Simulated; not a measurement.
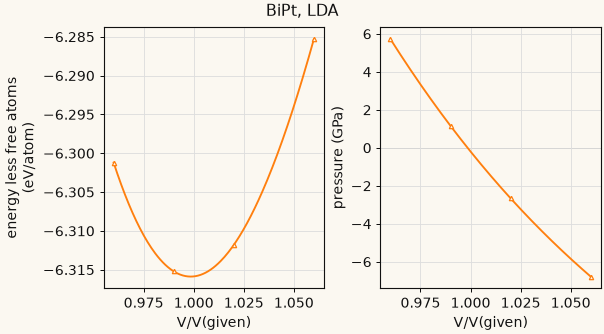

Calculation: periodic Kohn-Sham DFT of a crystal at fixed atoms, scaled to the stated factor times the given cell; pressure positive in compression, energy less spherical unpolarised free atoms. Level: LDA, no spin-orbit coupling.

method all-electron LAPW; relativity scalar; k mesh 9×9×6; occupations Fermi–Dirac; smearing width 0.05 eV; basis error target 0.5 (meV/atom); nucleus Gaussian.

Structure:
```
Bi Pt
1.0
     4.31500    0.00000    0.00000
    -2.15750    3.73690    0.00000
     0.00000    0.00000    5.49000
Bi Pt
2 2
Direct
  0.33333 0.66667 0.25000
  0.66667 0.33333 0.75000
  0.00000 0.00000 0.00000
  0.00000 0.00000 0.50000
```

Caption: Energy less free atoms and pressure against V/V(given) for BiPt, space group P6_3/mmc (No. 194).

V(given) is 22.13 Å³/atom.

The energy less free atoms is −6.3012 eV/atom at V/V(given) 0.96 and −6.2853 eV/atom at 1.06; the lowest computed point is at V/V(given) 0.99 (−6.3152 eV/atom), and no other minimum shows. The pressure falls from 5.7 GPa at V/V(given) 0.96 to −6.8 GPa at 1.06, and changes sign near 1.00.

Limits of the calculation: no spin-orbit coupling on heavy atoms; the atomic fractions, and in a volume scan the shape, are frozen while scaling, which makes layered, chain and framework solids too stiff.

Timing: 4 timed runs behind this (inputs of 4 atoms) took 2.5 to 2.9 min of wall time each, on one thread of Arm Neoverse V2. Launch command: `dft run input.yaml --threads 1 --pin off --max-ram 4096MiB --backend cpu --events-out ev --progress --plain --runs-dir out`. The hosts were shared with other jobs. The program was a development build.
